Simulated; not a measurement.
**Geometry relaxation, with input and output: TiGe₂₄Si₂₃ (charge +1) (part 4 of 4)**

TiGe₂₄Si₂₃ (defect cell, 48 atoms in the cell, total charge +1); DFT PBE, scalar-relativistic, plane waves, PAW, spin-polarised; cutoff 420 eV, 2×2×2 k-mesh, Gaussian smearing of 0.02 eV, collinear spins. The structure derives from a Materials Project entry. It belongs to a series of runs on one base structure; here: Ti on a Si site (b), charge +1, atoms relaxed at the host's cell.

Output, continued
```
    - { symbol: Ge, position: [0.6770840718404888, 0.4944499866638372, 0.8357068639813945] }
    - { symbol: Ge, position: [-0.0017474549469257417, 0.8343146712885829, 0.1680243779538163] }
    - { symbol: Ge, position: [0.6676480046219163, 0.0013577112871496766, 0.33158587838640746] }
    - { symbol: Ge, position: [0.00030497107265053947, 0.33173067710561893, 0.6662720648203442] }
    - { symbol: Ge, position: [0.8346910446204832, 0.16491921171974086, 0.0009813379552495727] }
--- Löwdin populations: 48 sites ---
  site symbol       q [e]    m [muB]
     0     Ti     11.1118    -0.0000
     1     Si      3.8869     0.0000
     2     Si      3.8665    -0.0000
     3     Si      3.8665    -0.0000
     4     Si      3.8759     0.0000
     5     Si      3.8669    -0.0000
     6     Si      3.8665    -0.0000
     7     Si      3.8759     0.0000
     8     Si      3.8669    -0.0000
     9     Si      3.8759     0.0000
    10     Si      3.8669    -0.0000
    11     Si      3.8842     0.0000
    12     Si      3.8643     0.0000
    13     Si      3.8633    -0.0000
    14     Si      3.8633    -0.0000
    15     Si      3.8643     0.0000
    16     Si      3.8733     0.0000
    17     Si      3.8733     0.0000
    18     Si      3.8733     0.0000
    19     Si      3.8633    -0.0000
    20     Si      3.8748     0.0000
    21     Si      3.8748     0.0000
    22     Si      3.8643     0.0000
    23     Si      3.8748     0.0000
    24     Ge     14.2551    -0.0000
    25     Ge     14.0337     0.0000
    26     Ge     14.0226     0.0000
    27     Ge     14.0226     0.0000
    28     Ge     14.0233     0.0000
    29     Ge     14.0229    -0.0000
    30     Ge     14.0226     0.0000
    31     Ge     14.0233     0.0000
    32     Ge     14.0229    -0.0000
    33     Ge     14.0233     0.0000
    34     Ge     14.0229    -0.0000
    35     Ge     14.0233     0.0000
    36     Ge     14.0189    -0.0000
    37     Ge     14.2574     0.0000
    38     Ge     14.2574     0.0000
    39     Ge     14.0189    -0.0000
    40     Ge     14.0284     0.0000
    41     Ge     14.0284     0.0000
    42     Ge     14.0284     0.0000
    43     Ge     14.2574     0.0000
    44     Ge     14.0205     0.0000
    45     Ge     14.0205     0.0000
    46     Ge     14.0189    -0.0000
    47     Ge     14.0205     0.0000
  spilling = 0.003116 (of n_electrons = 439.000000)
```

File populations.tsv
```
# site	symbol	l	j	q_up	q_dn
# orbitals = lowdin
# n_electrons = 439.000000
# spilling = 0.003116
0	Ti	0_3S	-	0.954669	0.954669
0	Ti	0_4S	-	0.316667	0.316667
0	Ti	1_3P	-	2.989196	2.989196
0	Ti	2_3D	-	1.295382	1.295383
1	Si	0_3S	-	0.611020	0.611020
1	Si	1_3P	-	1.332439	1.332439
2	Si	0_3S	-	0.611102	0.611102
2	Si	1_3P	-	1.322162	1.322163
3	Si	0_3S	-	0.611102	0.611102
3	Si	1_3P	-	1.322162	1.322163
4	Si	0_3S	-	0.611367	0.611367
4	Si	1_3P	-	1.326569	1.326569
5	Si	0_3S	-	0.610654	0.610655
5	Si	1_3P	-	1.322779	1.322779
6	Si	0_3S	-	0.611102	0.611102
6	Si	1_3P	-	1.322162	1.322163
7	Si	0_3S	-	0.611367	0.611367
7	Si	1_3P	-	1.326569	1.326569
8	Si	0_3S	-	0.610654	0.610655
8	Si	1_3P	-	1.322779	1.322779
9	Si	0_3S	-	0.611367	0.611367
9	Si	1_3P	-	1.326569	1.326569
10	Si	0_3S	-	0.610654	0.610655
10	Si	1_3P	-	1.322779	1.322779
11	Si	0_3S	-	0.612391	0.612391
11	Si	1_3P	-	1.329688	1.329688
12	Si	0_3S	-	0.613494	0.613494
12	Si	1_3P	-	1.318677	1.318677
13	Si	0_3S	-	0.611040	0.611040
13	Si	1_3P	-	1.320594	1.320594
14	Si	0_3S	-	0.611040	0.611040
14	Si	1_3P	-	1.320594	1.320594
15	Si	0_3S	-	0.613494	0.613494
15	Si	1_3P	-	1.318677	1.318677
16	Si	0_3S	-	0.612665	0.612665
16	Si	1_3P	-	1.323983	1.323983
17	Si	0_3S	-	0.612665	0.612665
17	Si	1_3P	-	1.323983	1.323983
18	Si	0_3S	-	0.612665	0.612665
18	Si	1_3P	-	1.323983	1.323983
19	Si	0_3S	-	0.611040	0.611040
19	Si	1_3P	-	1.320594	1.320594
20	Si	0_3S	-	0.613088	0.613088
20	Si	1_3P	-	1.324333	1.324333
21	Si	0_3S	-	0.613088	0.613088
21	Si	1_3P	-	1.324333	1.324333
22	Si	0_3S	-	0.613494	0.613494
22	Si	1_3P	-	1.318677	1.318677
23	Si	0_3S	-	0.613088	0.613088
23	Si	1_3P	-	1.324333	1.324333
24	Ge	0_4S	-	0.681862	0.681862
24	Ge	1_4P	-	1.448006	1.448007
24	Ge	2_3D	-	4.997658	4.997658
25	Ge	0_4S	-	0.661536	0.661536
25	Ge	1_4P	-	1.357351	1.357351
25	Ge	2_3D	-	4.997955	4.997955
26	Ge	0_4S	-	0.653071	0.653071
26	Ge	1_4P	-	1.360342	1.360342
26	Ge	2_3D	-	4.997866	4.997866
27	Ge	0_4S	-	0.653071	0.653071
27	Ge	1_4P	-	1.360342	1.360342
27	Ge	2_3D	-	4.997866	4.997866
28	Ge	0_4S	-	0.652440	0.652440
28	Ge	1_4P	-	1.361361	1.361361
28	Ge	2_3D	-	4.997859	4.997859
29	Ge	0_4S	-	0.653159	0.653159
29	Ge	1_4P	-	1.360431	1.360431
29	Ge	2_3D	-	4.997877	4.997877
30	Ge	0_4S	-	0.653071	0.653071
30	Ge	1_4P	-	1.360342	1.360342
30	Ge	2_3D	-	4.997866	4.997866
31	Ge	0_4S	-	0.652440	0.652440
31	Ge	1_4P	-	1.361361	1.361361
31	Ge	2_3D	-	4.997859	4.997859
32	Ge	0_4S	-	0.653159	0.653159
32	Ge	1_4P	-	1.360431	1.360431
32	Ge	2_3D	-	4.997877	4.997877
33	Ge	0_4S	-	0.652440	0.652440
33	Ge	1_4P	-	1.361361	1.361361
33	Ge	2_3D	-	4.997859	4.997859
34	Ge	0_4S	-	0.653159	0.653159
34	Ge	1_4P	-	1.360431	1.360431
34	Ge	2_3D	-	4.997877	4.997877
35	Ge	0_4S	-	0.651855	0.651855
35	Ge	1_4P	-	1.361916	1.361916
35	Ge	2_3D	-	4.997863	4.997863
36	Ge	0_4S	-	0.652637	0.652637
36	Ge	1_4P	-	1.358994	1.358994
36	Ge	2_3D	-	4.997816	4.997816
37	Ge	0_4S	-	0.677274	0.677274
37	Ge	1_4P	-	1.453745	1.453744
37	Ge	2_3D	-	4.997657	4.997657
38	Ge	0_4S	-	0.677274	0.677274
38	Ge	1_4P	-	1.453745	1.453744
38	Ge	2_3D	-	4.997657	4.997657
39	Ge	0_4S	-	0.652637	0.652637
39	Ge	1_4P	-	1.358994	1.358994
39	Ge	2_3D	-	4.997816	4.997816
40	Ge	0_4S	-	0.653765	0.653765
40	Ge	1_4P	-	1.362563	1.362563
40	Ge	2_3D	-	4.997872	4.997872
41	Ge	0_4S	-	0.653765	0.653765
41	Ge	1_4P	-	1.362563	1.362563
41	Ge	2_3D	-	4.997872	4.997872
42	Ge	0_4S	-	0.653765	0.653765
42	Ge	1_4P	-	1.362563	1.362563
42	Ge	2_3D	-	4.997872	4.997872
43	Ge	0_4S	-	0.677274	0.677274
43	Ge	1_4P	-	1.453745	1.453744
43	Ge	2_3D	-	4.997657	4.997657
44	Ge	0_4S	-	0.652638	0.652638
44	Ge	1_4P	-	1.359777	1.359777
44	Ge	2_3D	-	4.997842	4.997842
45	Ge	0_4S	-	0.652638	0.652638
45	Ge	1_4P	-	1.359777	1.359777
45	Ge	2_3D	-	4.997842	4.997842
46	Ge	0_4S	-	0.652637	0.652637
46	Ge	1_4P	-	1.358994	1.358994
46	Ge	2_3D	-	4.997816	4.997816
47	Ge	0_4S	-	0.652638	0.652638
47	Ge	1_4P	-	1.359777	1.359777
47	Ge	2_3D	-	4.997842	4.997842
```

Trajectory as extended XYZ (Å, eV, eV/Å), 3 frames, from step=1 to step=3
```
48
Lattice="3.9430 6.8294 6.5100 -7.8859 0.0000 6.5100 3.9430 -6.8294 6.5100" Properties=species:S:1:pos:R:3:forces:R:3 step=1 energy=-120206.47349
Ti    0.0000   -2.2765   12.2104    0.0000   0.0000  -0.0636
Si   -3.9430    4.5529   12.1861    0.0000   0.0000  -0.0541
Si   -1.9850    1.1604   12.2131    0.0002  -0.0295  -0.0591
Si    3.9689   -2.2759   12.2131   -0.0257   0.0146  -0.0591
Si    1.9654    1.1449    5.6926    0.0131   0.0000  -0.0680
Si    1.9863    1.1554   12.1963    0.0037  -0.0354  -0.0597
Si   -1.9839   -5.7139   12.2131    0.0255   0.0149  -0.0591
Si   -0.0027    4.5443   12.2026   -0.0066   0.0113  -0.0680
Si   -3.9652   -2.2722   12.1963    0.0288   0.0209  -0.0597
Si    5.9233    1.1402   12.2026   -0.0065  -0.0114  -0.0680
Si   -1.9641    1.1169    5.6863   -0.0325   0.0145  -0.0597
Si    0.0000   -2.2765    5.6839    0.0000   0.0000  -0.0574
Si   -1.9796   -1.1340    8.9222    0.0218  -0.0084  -0.0793
Si   -1.9954   -1.1267   15.4803    0.0049  -0.0121  -0.0978
Si   -3.9410    2.2500    8.9703    0.0080   0.0103  -0.0978
Si    1.9792   -1.1334    8.9222   -0.0182  -0.0147  -0.0793
Si    3.9415   -4.5513    8.9520    0.0010  -0.0001  -0.1018
Si   -0.0007    2.2744    8.9520   -0.0004   0.0009  -0.1018
Si    0.0022    2.2769   15.4620   -0.0005  -0.0008  -0.1018
Si    1.9934   -1.1233   15.4803   -0.0129   0.0018  -0.0978
Si   -5.9144   -1.1406    8.9453   -0.0133  -0.0097  -0.1021
Si    3.9409    2.2776    8.9453   -0.0017   0.0163  -0.1021
Si    0.0004   -4.5621    8.9222   -0.0037   0.0231  -0.0793
Si    1.9735    5.6924    8.9453    0.0150  -0.0067  -0.1021
Ge    0.0000   -2.2765    9.6980    0.0000   0.0000   0.0151
Ge   -3.9430    4.5529    9.7492    0.0000   0.0000   0.0848
Ge   -1.9650    1.1294    9.7800   -0.0004   0.0027   0.0926
Ge    3.9320   -2.2777    9.7800    0.0026  -0.0010   0.0926
Ge    1.9625    1.1336    3.2632   -0.0171   0.0083   0.0928
Ge    1.9727    1.1348    9.7630    0.0003   0.0013   0.0841
Ge   -1.9670   -5.6811    9.7800   -0.0021  -0.0017   0.0926
Ge    0.0085    4.5475    9.7731    0.0013  -0.0189   0.0928
Ge   -3.9405   -2.2737    9.7630   -0.0013  -0.0004   0.0841
Ge    5.9149    1.1484    9.7731    0.0157   0.0106   0.0928
Ge   -1.9751    1.1390    3.2530    0.0010  -0.0009   0.0841
Ge    0.0000   -2.2765    3.2531    0.0000   0.0000   0.1073
Ge   -1.9739   -1.1526    6.4948    0.0037   0.0030   0.0703
Ge   -2.0554   -1.0900   13.0645   -0.0964   0.0522   0.0721
Ge   -3.9428    2.1797    6.5545    0.0030  -0.1096   0.0721
Ge    1.9603   -1.1289    6.4948    0.0008  -0.0047   0.0703
Ge    3.9433   -4.5468    6.5177   -0.0112  -0.0101   0.0688
Ge   -0.0055    2.2737    6.5177    0.0144  -0.0047   0.0688
Ge    0.0052    2.2731   13.0277   -0.0031   0.0148   0.0688
Ge    2.0552   -1.0897   13.0645    0.0934   0.0574   0.0721
Ge   -5.9221   -1.1592    6.5113    0.0012  -0.0024   0.0763
Ge    3.9286    2.2936    6.5113   -0.0026   0.0001   0.0763
Ge    0.0137   -4.5479    6.4948   -0.0044   0.0017   0.0703
Ge    1.9934    5.6950    6.5113    0.0014   0.0022   0.0763
48
Lattice="3.9430 6.8294 6.5100 -7.8859 0.0000 6.5100 3.9430 -6.8294 6.5100" Properties=species:S:1:pos:R:3:forces:R:3 step=2 energy=-120206.48229
Ti    0.0000   -2.2765   12.2124    0.0000   0.0000   0.0287
Si   -3.9430    4.5529   12.1866    0.0000   0.0000  -0.0094
Si   -1.9853    1.1623   12.2109    0.0080  -0.0097  -0.0065
Si    3.9707   -2.2765   12.2109   -0.0124  -0.0020  -0.0065
Si    1.9695    1.1433    5.6894   -0.0047   0.0008  -0.0086
Si    1.9870    1.1561   12.1926   -0.0048  -0.0089  -0.0075
Si   -1.9854   -5.7151   12.2109    0.0044   0.0118  -0.0065
Si   -0.0033    4.5487   12.1994    0.0017  -0.0045  -0.0086
Si   -3.9662   -2.2720   12.1926    0.0101   0.0003  -0.0075
Si    5.9198    1.1375   12.1994    0.0030   0.0037  -0.0086
Si   -1.9637    1.1159    5.6826   -0.0053   0.0086  -0.0075
Si    0.0000   -2.2765    5.6883    0.0000   0.0000  -0.0107
Si   -1.9781   -1.1334    8.9201   -0.0034   0.0022  -0.0049
Si   -1.9953   -1.1266   15.4765   -0.0055   0.0001  -0.0197
Si   -3.9411    2.2500    8.9665    0.0027  -0.0048  -0.0197
Si    1.9789   -1.1349    8.9201    0.0036   0.0019  -0.0049
Si    3.9396   -4.5513    8.9437    0.0019   0.0016  -0.0005
Si    0.0002    2.2727    8.9437   -0.0023   0.0009  -0.0005
Si    0.0031    2.2785   15.4537    0.0004  -0.0025  -0.0005
Si    1.9935   -1.1234   15.4765    0.0028   0.0047  -0.0197
Si   -5.9177   -1.1409    8.9419    0.0045   0.0004  -0.0069
Si    3.9423    2.2806    8.9419   -0.0019  -0.0041  -0.0069
Si   -0.0009   -4.5610    8.9201   -0.0002  -0.0040  -0.0049
Si    1.9754    5.6897    8.9419   -0.0026   0.0037  -0.0069
Ge    0.0000   -2.2765    9.7003    0.0000   0.0000  -0.0027
Ge   -3.9430    4.5529    9.7549    0.0000   0.0000  -0.0080
Ge   -1.9643    1.1306    9.7840   -0.0034  -0.0010   0.0098
Ge    3.9327   -2.2789    9.7840    0.0008   0.0035   0.0098
Ge    1.9597    1.1348    3.2659    0.0012   0.0009   0.0085
Ge    1.9740    1.1350    9.7649    0.0014  -0.0022   0.0062
Ge   -1.9684   -5.6811    9.7840    0.0026  -0.0024   0.0098
Ge    0.0089    4.5445    9.7759   -0.0014   0.0006   0.0085
Ge   -3.9414   -2.2727    9.7649    0.0012   0.0023   0.0062
Ge    5.9174    1.1502    9.7759    0.0002  -0.0015   0.0085
Ge   -1.9755    1.1377    3.2549   -0.0026  -0.0001   0.0062
Ge    0.0000   -2.2765    3.2643    0.0000   0.0000   0.0055
Ge   -1.9741   -1.1515    6.4989    0.0047  -0.0011   0.0063
Ge   -2.0665   -1.0835   13.0675    0.0088  -0.0062   0.0038
Ge   -3.9429    2.1668    6.5575    0.0010   0.0108   0.0038
Ge    1.9613   -1.1294    6.4989   -0.0033  -0.0035   0.0063
Ge    3.9396   -4.5484    6.5160    0.0047   0.0010   0.0147
Ge   -0.0022    2.2713    6.5160   -0.0032   0.0036   0.0147
Ge    0.0056    2.2771   13.0260   -0.0015  -0.0046   0.0147
Ge    2.0665   -1.0833   13.0675   -0.0098  -0.0045   0.0038
Ge   -5.9230   -1.1590    6.5151   -0.0069  -0.0048   0.0042
Ge    3.9292    2.2942    6.5151   -0.0007   0.0084   0.0042
Ge    0.0127   -4.5486    6.4989   -0.0014   0.0046   0.0063
Ge    1.9937    5.6942    6.5151    0.0076  -0.0036   0.0042
48
Lattice="3.9430 6.8294 6.5100 -7.8859 0.0000 6.5100 3.9430 -6.8294 6.5100" Properties=species:S:1:pos:R:3:forces:R:3 step=3 energy=-120206.48263
Ti    0.0000   -2.2765   12.2155    0.0000   0.0000   0.0020
Si   -3.9430    4.5529   12.1822    0.0000   0.0000   0.0016
Si   -1.9845    1.1612   12.2113   -0.0012  -0.0001   0.0011
Si    3.9694   -2.2767   12.2113    0.0005   0.0010   0.0011
Si    1.9682    1.1436    5.6897    0.0013  -0.0006   0.0011
Si    1.9862    1.1555   12.1924    0.0013   0.0000   0.0005
Si   -1.9849   -5.7139   12.2113    0.0006  -0.0010   0.0011
Si   -0.0030    4.5475   12.1997   -0.0001   0.0014   0.0011
Si   -3.9653   -2.2723   12.1924   -0.0006   0.0011   0.0005
Si    5.9207    1.1384   12.1997   -0.0012  -0.0008   0.0011
Si   -1.9639    1.1169    5.6824   -0.0007  -0.0011   0.0005
Si    0.0000   -2.2765    5.6864    0.0000   0.0000   0.0001
Si   -1.9780   -1.1334    8.9199    0.0017  -0.0009   0.0001
Si   -1.9964   -1.1264   15.4741   -0.0010   0.0004   0.0020
Si   -3.9407    2.2490    8.9641    0.0001  -0.0010   0.0020
Si    1.9789   -1.1350    8.9199   -0.0017  -0.0010   0.0001
Si    3.9402   -4.5507    8.9458   -0.0002  -0.0001   0.0015
Si   -0.0006    2.2729    8.9458    0.0002  -0.0001   0.0015
Si    0.0034    2.2778   15.4558    0.0000   0.0002   0.0015
Si    1.9942   -1.1226   15.4741    0.0008   0.0006   0.0020
Si   -5.9169   -1.1409    8.9404   -0.0027  -0.0016   0.0025
Si    3.9419    2.2799    8.9404   -0.0001   0.0031   0.0025
Si   -0.0009   -4.5610    8.9199    0.0000   0.0019   0.0001
Si    1.9750    5.6903    8.9404    0.0028  -0.0015   0.0025
Ge    0.0000   -2.2765    9.7018    0.0000   0.0000   0.0034
Ge   -3.9430    4.5529    9.7504    0.0000   0.0000  -0.0019
Ge   -1.9650    1.1300    9.7854    0.0012   0.0010  -0.0011
Ge    3.9326   -2.2779    9.7854    0.0002  -0.0015  -0.0011
Ge    1.9604    1.1346    3.2668   -0.0019   0.0009  -0.0011
Ge    1.9739    1.1346    9.7655   -0.0006   0.0007  -0.0033
Ge   -1.9676   -5.6815    9.7854   -0.0015   0.0006  -0.0011
Ge    0.0087    4.5452    9.7768    0.0001  -0.0021  -0.0011
Ge   -3.9411   -2.2726    9.7655   -0.0003  -0.0009  -0.0033
Ge    5.9168    1.1497    9.7768    0.0017   0.0012  -0.0011
Ge   -1.9758    1.1379    3.2555    0.0009   0.0001  -0.0033
Ge    0.0000   -2.2765    3.2629    0.0000   0.0000  -0.0005
Ge   -1.9735   -1.1513    6.4990   -0.0003   0.0007  -0.0006
Ge   -2.0662   -1.0841   13.0671   -0.0023   0.0009  -0.0012
Ge   -3.9425    2.1674    6.5571    0.0004  -0.0025  -0.0012
Ge    1.9612   -1.1300    6.4990    0.0007  -0.0001  -0.0006
Ge    3.9406   -4.5479    6.5190    0.0004   0.0004  -0.0018
Ge   -0.0031    2.2719    6.5190   -0.0005   0.0002  -0.0018
Ge    0.0056    2.2761   13.0290    0.0001  -0.0005  -0.0018
Ge    2.0657   -1.0833   13.0671    0.0020   0.0015  -0.0012
Ge   -5.9237   -1.1594    6.5138    0.0010   0.0002  -0.0012
Ge    3.9292    2.2951    6.5138   -0.0003  -0.0010  -0.0012
Ge    0.0123   -4.5482    6.4990   -0.0004  -0.0006  -0.0006
Ge    1.9945    5.6938    6.5138   -0.0007   0.0008  -0.0012
```

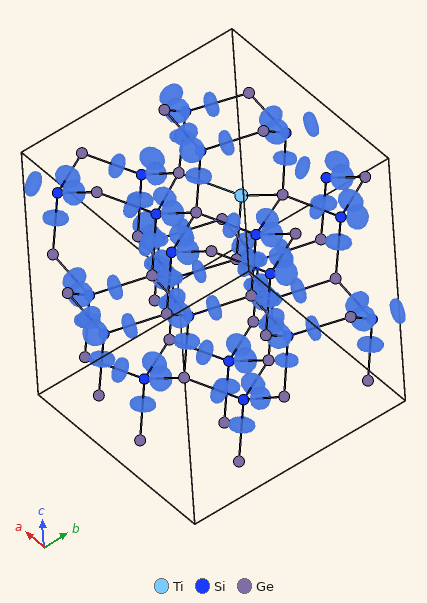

**Figure 1.** Isosurface of the ELF at 0.85 (blue), seen at an oblique angle. Core shells and regions of very low density are left out. Sticks mark near contacts. The outline is the calculation cell. The ELF exceeds this value in 92 regions between bonded Ge–Si atoms (shared pairs), counted in one cell of 48 atoms. Profiles from the grid: Si–Ge (2.40 Å): the ELF peaks at about 0.90 between the atoms (a covalent bond). Ti–Ge (2.51 Å): the ELF peaks at about 0.80 between the atoms (a covalent bond). The fields are those of the smooth PAW valence density.

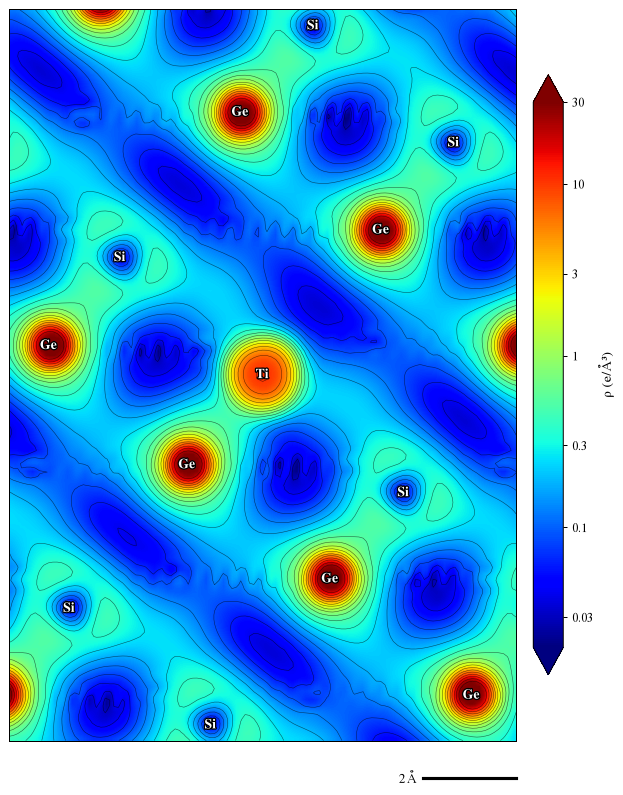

**Figure 2.** Valence electron density on the (011̄) plane of the calculation cell. Atoms in the plane: Ti, Si and Ge. Si–Ge (2.43 Å): ρ is about 0.52 e/Å³ halfway. Ti–Ge (2.51 Å): the density is about 0.48 e/Å³ at the midpoint. Away from the nuclei the density in this plane falls to 0.02 e/Å³ at its lowest.

Run time: a run of the PBE relaxation behind this (48 atoms in its input) needed 5.4 min (wall time) on 4 threads of Arm Neoverse V1, with a peak memory of 4.7 GiB. Launch command: `dft run input.yaml --threads 4 --pin off --max-ram 6144MiB --backend cpu --events-out ev --progress --plain --runs-dir out`. The machine was shared, and the program was a development build.
